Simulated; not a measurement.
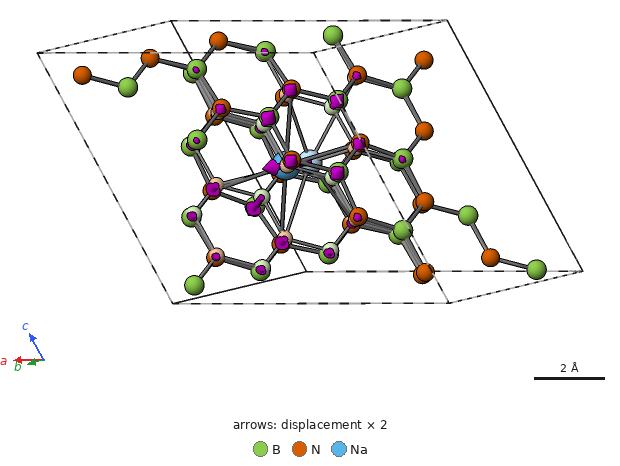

This is a relaxation of a defect cell of composition NaB₂₄N₂₄. The starting structure is drawn faded, the final one solid; purple arrows show the displacements, 2 times their true length.

Style: ball-and-stick. Shown: the cell of the calculation (origin shifted), from a free direction.

Case: Na interstitial, charge +0, atoms relaxed at the host's cell.

Computed with an electronic-structure code, DFT PBE+D3(BJ), scalar-relativistic, plane waves, PAW. (plane-wave cutoff 420 eV; k-point mesh 2 × 2 × 2; occupations gaussian; smearing width 0.01 eV; mesh shifted by (0.5, 0.5, 0.5); collinear spin; atoms relaxed in a fixed cell; force threshold 0.025 eV/Å; at most 45 steps)

> Atoms of which element are displaced furthest, and by how much?

Sodium: up to 0.87 Å, against 0.52 Å for boron.

> Describe the change and its energy.

The atom that moves furthest is the Na atom (0.87 Å along [1 1 0]). By element the largest moves are Na 0.87 Å, B 0.52 Å, N 0.32 Å. The cell stays as it was. Some distances before and after: B–Na 2.326 → 3.155 Å, N–Na 2.714 → 3.462 Å, N–Na 2.769 → 3.398 Å, N–Na 1.854 → 2.473 Å. Bond angles that change, for instance: N–Na–N 137.1° → 178.6°, N–Na–N 155.3° → 116.5°, N–Na–N 80.8° → 118.8°. Over 9 geometry steps the energy falls by 3.769 eV per cell of the calculation. The largest force component goes from 4.9 to 0.0097 eV/Å. The program noted that the starting moments weren't kept.

Limits of the set-up: the k-point mesh may be coarse for a cell with partly filled bands; the periodic images lie only 7.9 Å apart, so the values are limited by the cell's size.

The PBE+D3(BJ) relaxation behind this (49 atoms in its input) took 7 min of wall time on 4 threads of Arm Neoverse V1, with a peak memory of 1.7 GiB. The command was `dft run input.yaml --threads 4 --pin off --max-ram 6144MiB --backend cpu --events-out ev --progress --plain --runs-dir out`. The machine was shared, so the time is rough. The program was a development build.
